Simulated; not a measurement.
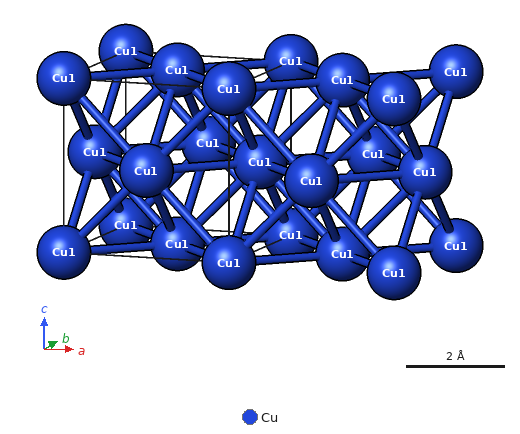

Figure 1. The structure (ball-and-stick view of the cell 4 times as large as that of the calculation, set on its symmetry axes, repeated 2 × 1 × 1, seen slightly off an axis; atoms are numbered from 1 in the order of the input). An atom can appear more than once, as a periodic image. Near neighbours in the periodic cell (some may lie outside the picture): Cu has 12 Cu at 2.55 Å.

## From Cu to Sr

System: Cu (1 atom in the cell).
Method of run A: DFT PBEsol, scalar-relativistic, plane waves, PAW, no spin polarisation.
System of run B: Sr (1 atom in the cell).

On run A: The structure was made by swapping elements on the sites of another compound; it need not be a known phase. On run B: The structure was made by swapping elements on the sites of another compound; it need not be a known phase. It belongs to a series of runs on one base structure; here: Ni -> Sr on all its sites. Text and figures count atoms from 1; the logs count them from 0 in places.

## Input, run A
```yaml
crystal:
  lattice:
    - [0.0, 1.8055599342, 1.8055599342]
    - [1.8055599342, 0.0, 1.8055599342]
    - [1.8055599342, 1.8055599342, 0.0]
  atoms:
    - { symbol: Cu, position: [0.0, 0.0, 0.0] }
basis:
  ecutwfc: 420
kpoints:
  mp_grid: { grid: [8, 8, 8] }
hamiltonian:
  xc: pbesol
scf:
  occupations: { method: gaussian, width: 0.1 }
output:
  forces: true
  stress: true
  eigenvalues: true
```

Command:
```bash
dft run input.yaml --threads 1 --pin off --max-ram 2560MiB --backend cpu --events-out ev --progress --plain --runs-dir out
```

Hardware: 1 thread of Arm Neoverse V1, 24 GiB of memory available, shared host.

## Output, shortened to warnings, some set-up lines, iterations and results (run A)
```
Basis set: ecut = 420 eV, 259 PW (Γ), exchange–correlation on 36×36×36 points (8 copies of the dense FFT grid, shifted against one another)
Symmetry: 48 space group operations
k-points: 29 of 512
Initial density: superposition of atomic densities (neutral atoms: chi_scale 0, normalization atom), corrected by the library's trained network
[...]
SCF iter   1: F=—  HF=-6588.738084 eV  |F-HF|=—  |Δ(HF+E_count)|=         —  Δρ=1.95e-2  dr2=2.32e-2  ethr=1.77e-3  ⟨swp⟩=5.1  Hψ=2008  notcnv=0
SCF iter   2: F=—  HF=-6588.732729 eV  |F-HF|=—  |Δ(HF+E_count)|=   5.35e-3  Δρ=7.81e-4  dr2=2.54e-5  ethr=1.22e-4  ⟨swp⟩=2.7  Hψ=850  notcnv=0  defer=9
SCF iter   3: F=—  HF=-6588.732730 eV  |F-HF|=—  |Δ(HF+E_count)|=   1.34e-6  Δρ=8.88e-4  dr2=3.54e-5  ethr=1.34e-7  ⟨swp⟩=2.1  Hψ=685  notcnv=0  defer=9
SCF iter   4: F=—  HF=-6588.732754 eV  |F-HF|=—  |Δ(HF+E_count)|=   2.36e-5  Δρ=6.61e-5  dr2=2.09e-7  ethr=1.34e-7  ⟨swp⟩=1.0  Hψ=396  notcnv=0  defer=9
SCF iter   5: F=-6588.732754 eV  HF=-6588.732754 eV  |F-HF|=1.11e-10  |Δ(HF+E_count)|=   2.40e-7  Δρ=3.17e-6  dr2=6.79e-10  ethr=1.10e-9  ⟨swp⟩=2.4  Hψ=606  notcnv=0  defer=9
SCF iter   6: F=-6588.732754 eV  HF=-6588.732754 eV  |F-HF|=9.09e-12  |Δ(HF+E_count)|=  5.38e-10  Δρ=3.17e-7  dr2=3.10e-12  ethr=3.57e-12  ⟨swp⟩=2.7  Hψ=1334  notcnv=0
SCF 1 converged in 6 iterations: F = -6588.732754 eV  dr2 = 3.10e-12
SCF converged after 6 iterations
Free energy (F): -6588.732754 eV
Harris-Foulkes:  -6588.732754 eV  (|F-HF|=9.09e-12)
Internal energy: -6588.729490 eV  (E = F + TS)
E sigma→0 (E₀):  -6588.731122 eV
Entropy (-TS):   -0.003264 eV (-3.264 meV/atom)
Fermi energy:    16.593354 eV
--- Per-component energies (eV) ---
  E_band       = -359.803316
  E_kinetic    = 300.135700
  E_local      = -4043.905696  (includes V_loc(G=0)·N_el)
  E_nonlocal   = 391.591030
  E_hartree    = 1778.599372
  E_xc         = -89.010080
  E_vxc        = -115.367833  (∫ρ·V_xc dr)
  E_paw        = -1626.350559  (= ΣΔE_a)
  E_vpaw       = -449.455645  (= ΣTr[D̂ρ^β])
  E_aug_tail   = 0.000261  (compensation charges beyond the density's cutoff)
  E_ewald      = -3299.995721
  E_core_change = 0.206202  (= ΣΔE_core)
  E_smearing   = -0.003264  (= −TS)
  E_closure    = 0.000000  (closes the sum)
  Σ components = -6588.732754   (vs F -6588.732754, Δ=0.00e0)
--- Forces (eV/Å), atoms counted from 1 ---
  atom   1  Cu    -0.00000000    -0.00000000    -0.00000000
  max |Σ_I F_I| component: 1.03e-32 eV/Å
--- Stress (GPa, compression-positive) ---
       -5.180627       0.000000       0.000000
        0.000000      -5.180627      -0.000000
        0.000000      -0.000000      -5.180627
  P = ⅓ Tr σ = -5.1806 GPa (-51.806 kbar)
```

The input of run B differs as follows (lines with − go, lines with + come):
```diff
-    - [0.0, 1.8055599342, 1.8055599342]
-    - [1.8055599342, 0.0, 1.8055599342]
-    - [1.8055599342, 1.8055599342, 0.0]
+    - [0.0, 2.3649955712, 2.3649955712]
+    - [2.3649955712, 0.0, 2.3649955712]
+    - [2.3649955712, 2.3649955712, 0.0]
-    - { symbol: Cu, position: [0.0, 0.0, 0.0] }
+    - { symbol: Sr, position: [0.0, 0.0, 0.0] }
-  mp_grid: { grid: [8, 8, 8] }
+  mp_grid: { grid: [6, 6, 6] }
```

Predict how the results change.

The total energies belong to different systems, so their difference says nothing on which is more stable or more accurate. The pressure goes from −5.18 to 21.96 GPa. The volume per atom goes from 11.77 to 26.46 Å³. The SCF takes 8 iterations against 6. The irreducible k-points go from 29 to 16. The plane waves at Γ go from 259 to 531.

## Output, shortened to warnings, some set-up lines, iterations and results (run B)
```
Basis set: ecut = 420 eV, 531 PW (Γ), exchange–correlation on 48×48×48 points (8 copies of the dense FFT grid, shifted against one another)
Symmetry: 48 space group operations
k-points: 16 of 216
Initial density: superposition of atomic densities (neutral atoms: chi_scale 0, normalization atom), corrected by the library's trained network
[...]
SCF iter   1: F=—  HF=-3491.063724 eV  |F-HF|=—  |Δ(HF+E_count)|=         —  Δρ=2.54e-3  dr2=1.23e-3  ethr=1.77e-3  ⟨swp⟩=6.3  Hψ=1223  notcnv=0
SCF iter   2: F=—  HF=-3491.063656 eV  |F-HF|=—  |Δ(HF+E_count)|=   6.85e-5  Δρ=1.85e-3  dr2=8.66e-4  ethr=1.23e-5  ⟨swp⟩=2.3  Hψ=348  notcnv=0
SCF iter   3: F=—  HF=-3491.063522 eV  |F-HF|=—  |Δ(HF+E_count)|=   1.33e-4  Δρ=8.50e-4  dr2=1.44e-4  ethr=8.66e-6  ⟨swp⟩=2.1  Hψ=222  notcnv=0
SCF iter   4: F=—  HF=-3491.063525 eV  |F-HF|=—  |Δ(HF+E_count)|=   2.77e-6  Δρ=6.46e-4  dr2=1.04e-4  ethr=1.44e-6  ⟨swp⟩=1.0  Hψ=144  notcnv=0
SCF iter   5: F=—  HF=-3491.063492 eV  |F-HF|=—  |Δ(HF+E_count)|=   3.34e-5  Δρ=2.28e-4  dr2=1.60e-5  ethr=1.04e-6  ⟨swp⟩=2.0  Hψ=226  notcnv=0
SCF iter   6: F=—  HF=-3491.063481 eV  |F-HF|=—  |Δ(HF+E_count)|=   1.09e-5  Δρ=9.44e-5  dr2=2.66e-6  ethr=1.60e-7  ⟨swp⟩=2.0  Hψ=222  notcnv=0
SCF iter   7: F=—  HF=-3491.063480 eV  |F-HF|=—  |Δ(HF+E_count)|=   1.09e-6  Δρ=2.23e-5  dr2=1.48e-7  ethr=2.66e-8  ⟨swp⟩=2.1  Hψ=226  notcnv=0
SCF iter   8: F=-3491.063480 eV  HF=-3491.063480 eV  |F-HF|=1.19e-9  |Δ(HF+E_count)|=   6.22e-8  Δρ=2.40e-6  dr2=1.65e-9  ethr=1.00e-9  ⟨swp⟩=4.8  Hψ=510  notcnv=0
SCF 1 converged in 8 iterations: F = -3491.063480 eV  dr2 = 1.65e-9
SCF converged after 8 iterations
Free energy (F): -3491.063480 eV
Harris-Foulkes:  -3491.063480 eV  (|F-HF|=1.19e-9)
Internal energy: -3491.053001 eV  (E = F + TS)
E sigma→0 (E₀):  -3491.058240 eV
Entropy (-TS):   -0.010478 eV (-10.478 meV/atom)
Fermi energy:    11.892813 eV
--- Per-component energies (eV) ---
  E_band       = -58.206771
  E_kinetic    = 250.327245
  E_local      = -552.463629  (includes V_loc(G=0)·N_el)
  E_nonlocal   = 204.432679
  E_hartree    = 122.411992
  E_xc         = -173.368996
  E_vxc        = -163.931966  (∫ρ·V_xc dr)
  E_paw        = -2644.635389  (= ΣΔE_a)
  E_vpaw       = -41.395894  (= ΣTr[D̂ρ^β])
  E_aug_tail   = -0.000002  (compensation charges beyond the density's cutoff)
  E_ewald      = -697.891248
  E_core_change = 0.134347  (= ΣΔE_core)
  E_smearing   = -0.010478  (= −TS)
  E_closure    = -0.000000  (closes the sum)
  Σ components = -3491.063480   (vs F -3491.063480, Δ=0.00e0)
--- Forces (eV/Å), atoms counted from 1 ---
  atom   1  Sr    -0.00000000    -0.00000000     0.00000000
  max |Σ_I F_I| component: 3.08e-33 eV/Å
--- Stress (GPa, compression-positive) ---
       21.957444      -0.000000       0.000000
       -0.000000      21.957444       0.000000
        0.000000       0.000000      21.957444
  P = ⅓ Tr σ = 21.9574 GPa (219.574 kbar)
```

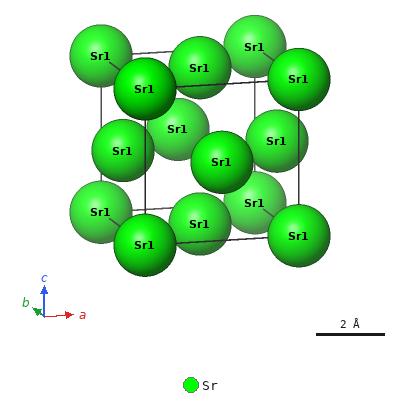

Figure 2. The input structure of run B (spheres-only view of the cell 4 times as large as that of the calculation, set on its symmetry axes, seen slightly off an axis; atoms are numbered from 1 in the order of the input). An atom can appear more than once, as a periodic image.

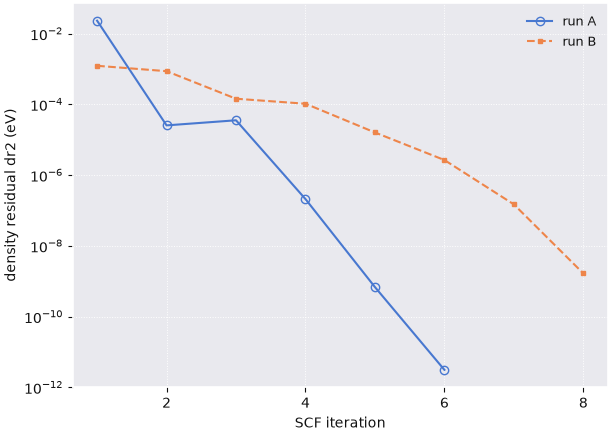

Figure 3. Convergence of the two runs: density residual dr2 against the SCF iteration. Run A takes 6 iterations in all, and run B takes 8.

## The two runs side by side

| quantity | run A | run B |
| --- | --- | --- |
| outcome | converged | converged |
| free energy per atom (eV) | −6588.7328 | −3491.0635 |
| energy per atom, smearing taken to zero (eV) | −6588.7311 | −3491.0582 |
| gap on the mesh (eV) | 0.00 | 0.00 |
| pressure (GPa) | −5.18 | 21.96 |
| volume per atom (Å³) | 11.77 | 26.46 |
| largest force (eV/Å) | 0.000 | 0.000 |
| SCF iterations | 6 | 8 |
| irreducible k-points | 29 | 16 |
| plane waves at Γ | 259 | 531 |
| wall time (shared host) | 0.69 s | 0.57 s |

For run A: The cell is under a tension of 5.2 GPa at this level, so it is not at its volume of zero pressure. For run B: The cell is under a pressure of 22 GPa at this level, so it is not at its volume of zero pressure.
